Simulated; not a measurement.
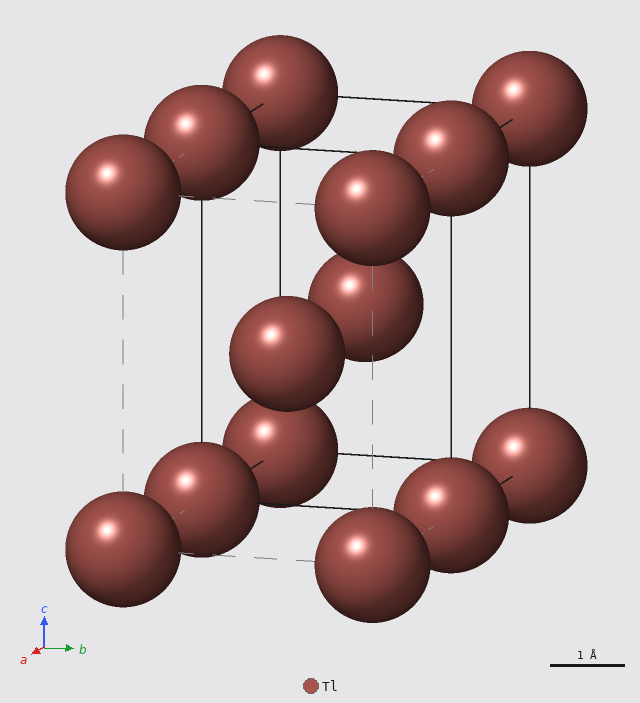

A spheres-only picture of a crystal structure, seen slightly off an axis. The structure is repeated 2×1×1 times; solid lines mark one conventional unit cell.

What structure is drawn here?

The element is thallium. The structure has I4/mmm (No. 139) symmetry and a body-centred tetragonal lattice. The cell holds two atoms.

It derives from a structure listed in the Materials Project. The cell was then strained or its atoms displaced on purpose. It went into a calculation with the program.

The PBE+D3(BJ) single point behind this took 2.8 s of wall time on one thread (processor not recorded). The program was a development build.
